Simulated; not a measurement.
# LiTi$_{10}$O$_{20}$ (cell charge +1, with a compensating background) (cell with a defect): what the fields show

The calculation's input:

```
crystal:
  lattice:
    - [1.9090003605, -5.7270010816, 4.8875563651]
    - [-5.7270010816, -1.9090003605, -4.8875563651]
    - [5.7270010816, 1.9090003605, -4.8875563651]
  atoms:
    - { symbol: Ti, position: [-0.0010059369, 0.0012207263, -0.0009702089] }
    - { symbol: Ti, position: [0.4029968709, 0.602066238, 0.803020374] }
    - { symbol: Ti, position: [0.1991217521, 0.7986046042, 0.4004878474] }
    - { symbol: Ti, position: [0.5985569404, 0.3999648271, 0.2005258942] }
    - { symbol: Ti, position: [0.7953434332, 0.1964399679, 0.597246629] }
    - { symbol: Ti, position: [0.8971816174, 0.3452170138, 0.0546432389] }
    - { symbol: Ti, position: [0.3024254871, 0.9544401738, 0.8454169087] }
    - { symbol: Ti, position: [0.0987168387, 0.1510056392, 0.4520480501] }
    - { symbol: Ti, position: [0.5085912202, 0.7531737514, 0.2565002829] }
    - { symbol: Ti, position: [0.6883686619, 0.5443678746, 0.6424370126] }
    - { symbol: O, position: [0.8980400342, 0.1437099793, 0.8460420207] }
    - { symbol: O, position: [0.3025301238, 0.7467328412, 0.6413455649] }
    - { symbol: O, position: [0.0959413136, 0.9420361338, 0.2418583191] }
    - { symbol: O, position: [0.5054230948, 0.5445933979, 0.0438794082] }
    - { symbol: O, position: [0.6934295675, 0.3368501419, 0.4429349744] }
    - { symbol: O, position: [0.1855573556, 0.5928193515, 0.1862174167] }
    - { symbol: O, position: [0.5980812363, 0.1925116665, 0.9923770715] }
    - { symbol: O, position: [0.3997801829, 0.392783225, 0.5976916827] }
    - { symbol: O, position: [0.8108708297, 1.007967512, 0.4024727638] }
    - { symbol: O, position: [0.9973806561, 0.7847030336, 0.7973656096] }
    - { symbol: O, position: [0.898326049, 0.5508204779, 0.2615710853] }
    - { symbol: O, position: [0.296621239, 0.1543264575, 0.0504778582] }
    - { symbol: O, position: [0.1035420113, 0.3648351819, 0.6625618608] }
    - { symbol: O, position: [0.4991607234, 0.9578671855, 0.4595919273] }
    - { symbol: O, position: [0.6990788245, 0.7571315124, 0.8518112139] }
    - { symbol: O, position: [0.1949317508, 0.0035102021, 0.6026452358] }
    - { symbol: O, position: [0.6008811921, 0.597250605, 0.407893612] }
    - { symbol: O, position: [0.3851615167, 0.8051576668, -0.0064291381] }
    - { symbol: O, position: [0.8086653081, 0.4131490617, 0.8113549505] }
    - { symbol: O, position: [1.0044791293, 0.2083270386, 0.2081488289] }
    - { symbol: Li, position: [0.0949793041, 0.6421395918, 0.9427027631] }
  host:
    lattice:
      - [-1.9090003605, 1.9090003605, 4.8875563651]
      - [1.9090003605, -1.9090003605, 4.8875563651]
      - [1.9090003605, 1.9090003605, -4.8875563651]
    atoms:
      - { symbol: Ti, position: [0.0, 0.0, 0.0] }
      - { symbol: Ti, position: [0.75, 0.25, 0.5] }
      - { symbol: O, position: [0.9552981756, 0.4552981756, 0.5] }
      - { symbol: O, position: [0.2052981756, 0.2052981756, 0.0] }
      - { symbol: O, position: [0.5447018244, 0.0447018244, 0.5] }
      - { symbol: O, position: [0.7947018244, 0.7947018244, 0.0] }
total_charge: 1
basis:
  ecutwfc: 420
  xc_grid: 2
kpoints:
  mp_grid: { grid: [2, 2, 2], shift: [0.5, 0.5, 0.5] }
hamiltonian:
  xc: pbe
  hubbard: { sites: [{ species: Ti, l: d, u_eff: 4.0 }] }
scf:
  occupations: { method: gaussian, width: 0.01 }
output:
  forces: true
  stress: false
  eigenvalues: true
  charged_corrections:
    defect_position: [0.1, 0.65, 0.95]
    epsilon: [[42.7313, 0.0, 0.0], [0.0, 42.7313, 0.0], [0.0, 0.0, 23.026]]
  write_density: true
  write_potential: true
  elf: true
  volumetric_format: npy
relax:
  adjacent_minimum: "off"
  f_tol: 0.025
  max_steps: 45
```

Command:

```sh
dft run input.yaml --threads 4 --pin off --max-ram 10240MiB --backend cpu --events-out ev --progress --plain --runs-dir out
```

The fields are those of the run's last geometry, not of the input's.

Computed without spin polarisation; Hubbard U of 4 eV on Ti d only.

Level of theory: DFT PBE+U, scalar-relativistic, plane waves, PAW.

In a PAW calculation such maps are meaningful between the atoms, not at the nuclei.

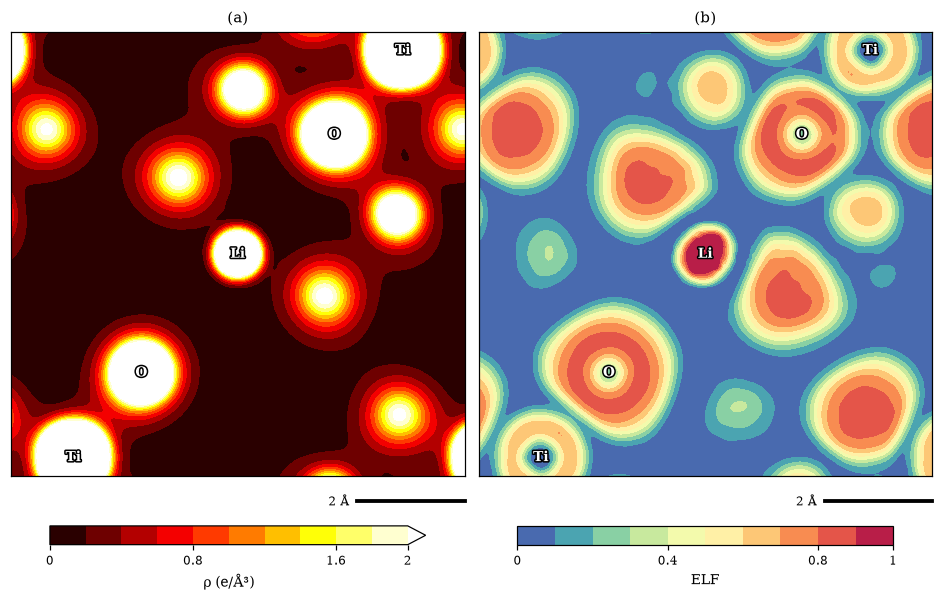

Figure 1. (a) valence charge density (pseudo); (b) ELF on the (100) plane of the calculation cell.

> What does the map show?

- The plane passes through Ti, O and Li nuclei.
- Atoms just off the plane (Ti, 0.6 Å away and O, 0.6 Å away) can leave unmarked features too.
- Ti–O (2.03 Å): ρ at the midpoint is about 0.61 e/Å³; the ELF peaks at about 0.80 in the valence shell of O, 0.6 Å from its nucleus, and is about 0.20 at the midpoint: no shared electron pair shows on this line.
- Between the atoms the lowest density in this plane is 0.02 e/Å³.
- The features right at Ti and Li lie inside the PAW spheres, where the map follows smoothed inner orbitals and isn't to be read closely.

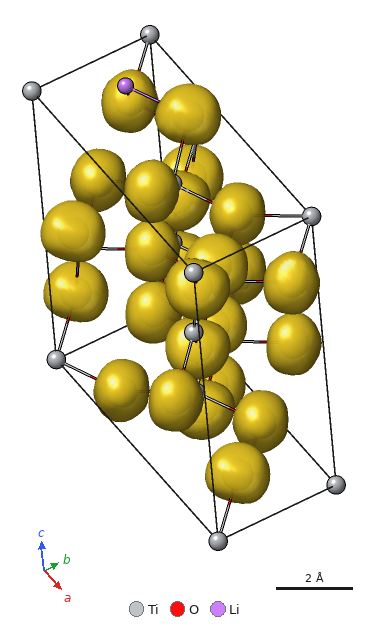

Figure 2. Isosurface of the ELF at 0.75 (yellow), seen slightly off an axis. Core shells and regions of very low density are left out. Sticks mark near contacts.

> Describe the localisation domains.

The surface consists of 20 regions wrapped around O (the valence shell of each), counted in one cell of 31 atoms. Any copies at cell faces, edges or corners count once.


Li–O (1.88 Å): the ELF peaks at about 0.85 in the valence shell of O, 0.6 Å from its nucleus, and falls to about 0.05 next to Li; an ionic contact with no shared pair. Ti–O (1.92 Å): the ELF peaks at about 0.85 in the valence shell of O, 0.6 Å from its nucleus, and is about 0.25 at the midpoint; no shared electron pair shows on this line.

> Metal or insulator at this level of theory?

It is gapped, with a Kohn–Sham gap of 2.9 eV on the k-point mesh (the band edges may lie off the mesh, which would make the gap smaller).

Run time: the PBE+U relaxation behind this (31 atoms in its input) needed 64 s of wall time on 4 threads of Arm Neoverse V1, with a peak memory of 1.3 GiB. The machine was shared, and the program was a development build.
